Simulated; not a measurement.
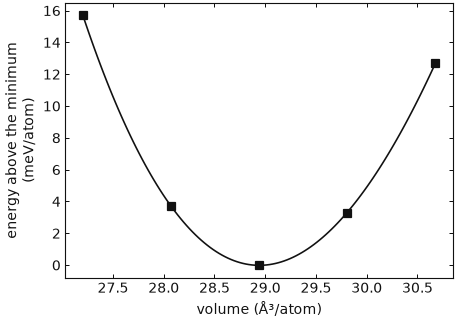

The figure shows the energy above the minimum against volume.

Computed with an electronic-structure code: third-order Birch-Murnaghan fit to density functional energies at scaled volumes of the given relaxed cell, shape and atoms relaxed at each volume (as far as symmetry leaves them free); energies count from the fitted minimum; plane waves with PAW datasets, Γ-centred k mesh. Level: PBE, no spin polarisation.

For which of these solids was it computed?
A. Cu₃Sn, Fm-3m (No. 225)
B. Sr₃BiN, Pm-3m (No. 221)
C. NaNbN₂, R-3m (No. 166)

Answer. B, Sr₃BiN: energy above the minimum from 0.0 meV/atom to 15.7 meV/atom, V0 28.94 Å³/atom, B0 43.3 GPa. The others give: NaNbN₂, energy above the minimum from 0.0 meV/atom to 18.9 meV/atom, V0 12.11 Å³/atom, B0 123 GPa; Cu₃Sn, energy above the minimum from 0.0 meV/atom to 19.9 meV/atom, V0 14.65 Å³/atom, B0 107 GPa.

For Sr₃BiN, limits of the calculation: a crossing between the sampled k points may be missed.

Cost: 15 of the runs behind this (inputs of 4 to 5 atoms) took 6.4 to 52 s of wall time each (median 9.9 s), on 1 to 4 threads of Arm Neoverse V1 (where recorded). Some hosts were shared, so the times are rough. The program was a development build.
